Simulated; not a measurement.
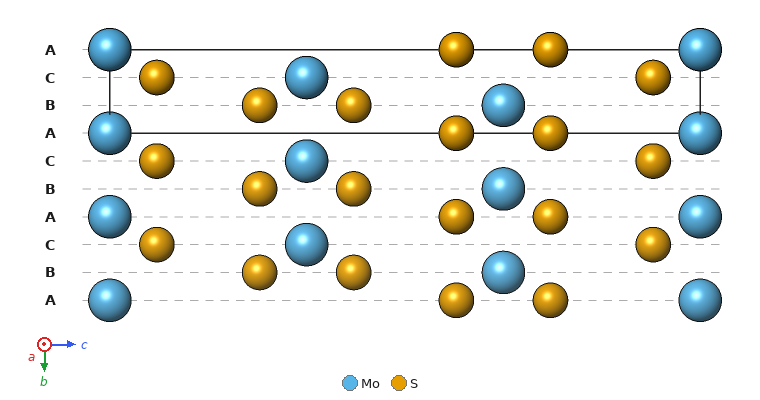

The picture looks along a close-packed row of the hexagonal mesh; c points to the right. The dashed lines mark the three columns A (0, 0), B (1/3, 2/3) and C (2/3, 1/3). The sequence starts with the first layer at or above the cell's origin.

System MoS2 (space group R3m, No. 160); source of the atomic positions: the geometry relaxed with the program, DFT r2SCAN, scalar-relativistic, plane waves, PAW.

Q: Read off the stacking sequence over one period.

A: Mo(A) – S(C) – S(B) – Mo(C) – S(B) – S(A) – Mo(B) – S(A) – S(C) (nine layers in 19.49 Å).

Q: How are the S layers alone stacked?

A: S layers alone: CBBAAC, a sequence in which some neighbouring layers lie directly above each other.

Q: Which positions between or in the S layers do the other atoms fill?

A: Mo: three trigonal-prismatic sites in each hexagonal cell. Three of the six gaps between S layers are empty, 3.39 Å wide.

Q: What short polytype symbol fits?

A: Polytype symbol 3R, the symbol of a layered MX2 polytype (number of slabs in the repeat and lattice).

Time and hardware: the r2SCAN cell relaxation behind this (3 atoms in its input) needed 2.6 min (wall time) on 2 threads of Arm Neoverse V1, with a peak memory of 0.68 GiB. The host was shared, so the time is rough. The program was a development build.
